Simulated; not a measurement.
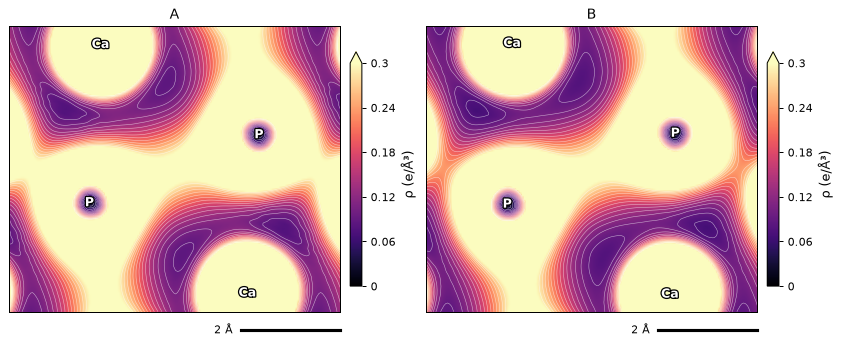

CaP2Ru2. The valence charge density (pseudo) of two cells that differ in size and shape, on the (11̄0) plane of each (indices in the axes of the calculation cell), at one length scale and on one colour scale; one has 16.6 and the other 17.2 Å³ an atom.

Space group I4/mmm; a structure from a database of computed crystals, not necessarily the ambient phase; computed without spin polarisation.

Level of theory: DFT PBEsol, scalar-relativistic, plane waves, PAW.

The density is the valence pseudo-density of a PAW calculation; it isn't the true density close to the nuclei.

The larger cell:

```xyz
5
Lattice="-2.0334 2.0334 5.2071 2.0334 -2.0334 5.2071 2.0334 2.0334 -5.2071" Properties=species:S:1:pos:R:3 pbc="T T T"
Ca    0.0000    0.0000    0.0000
P     0.0000    0.0000    6.6786
P     0.0000    0.0000    3.7356
Ru    0.0000    2.0334    2.6035
Ru    2.0334    0.0000    2.6035
```

The smaller cell: a = 5.794 Å, b = 5.794 Å, c = 5.794 Å, α = 138.97°, β = 138.97°, γ = 59.42°.

Q: Which is the denser cell? Describe the effect of the change.

A: Panel A is the smaller cell, by 4 % in volume. From the larger cell to the smaller, Ca–P goes from 3.23 to 3.18 Å, and the density at its midpoint from 0.11 to 0.12 e/Å³; the pressure goes from −6 to −4.9 GPa.

Of two timed runs behind this (PBEsol fixed-volume relaxation; inputs of 5 atoms), the shorter needed 72 s of wall time and the longer 82 s, on 2 threads of Arm Neoverse V1 or Intel Xeon Platinum 8488C (Sapphire Rapids). Launch command: `dft run input.yaml --threads 2 --pin off --max-ram 5120MiB --backend cpu --events-out ev --progress --plain --runs-dir out`. The hosts were shared with other jobs. The program was a development build.
